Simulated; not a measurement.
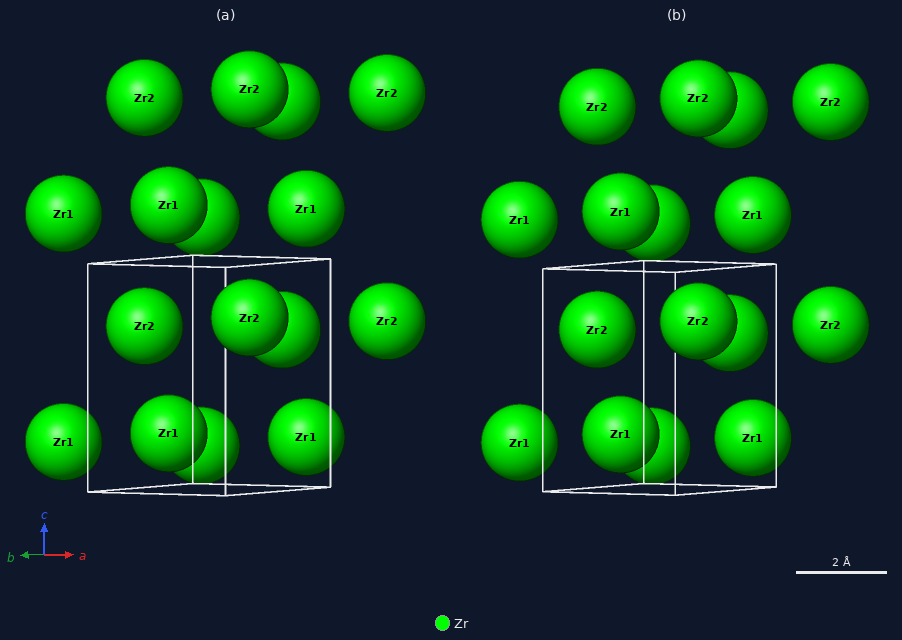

Left: a symmetric starting cell of Zr. Right: the same structure after one change, at the same scale. Style: spheres-only. Shown: the cell of the calculation, repeated 2 × 2 × 2 with one cell outlined, from a free direction.

Method: DFT PBE, scalar-relativistic, plane waves, PAW. Settings: plane-wave cutoff 420 eV; k-point mesh 15 × 15 × 8; occupations gaussian; smearing width 0.1 eV; no spin polarisation.

Which change leads from the left to the right?

The cell is strained by −2.3 % along c and −3.8 % across it (volume −9.7 %), the atoms keeping their fractional coordinates. No relaxation follows. The starting cell wasn't computed here and needn't be at equilibrium, so the pressure needn't be due to the change alone.

What does the change do?

The pressure is 11.7 GPa (not all of it need come from the change, since the unchanged cell can be under pressure at this level too). The principal stresses (compression positive) are 12.0 GPa along c and 11.6 GPa across it. All forces vanish by symmetry. Among the bonded contacts that change: Zr–Zr 3.232 → 3.108 Å, Zr–Zr 3.179 → 3.088 Å. The space group stays P6_3/mmc (No. 194).

The PBE single point behind this (2 atoms in its input) took 2.8 s (wall time) on one thread (processor not recorded). Command: `dft run input.yaml --threads 1 --pin off --max-ram 1331MiB --backend cpu --events-out ev --progress --plain --runs-dir out`. The program was a development build.
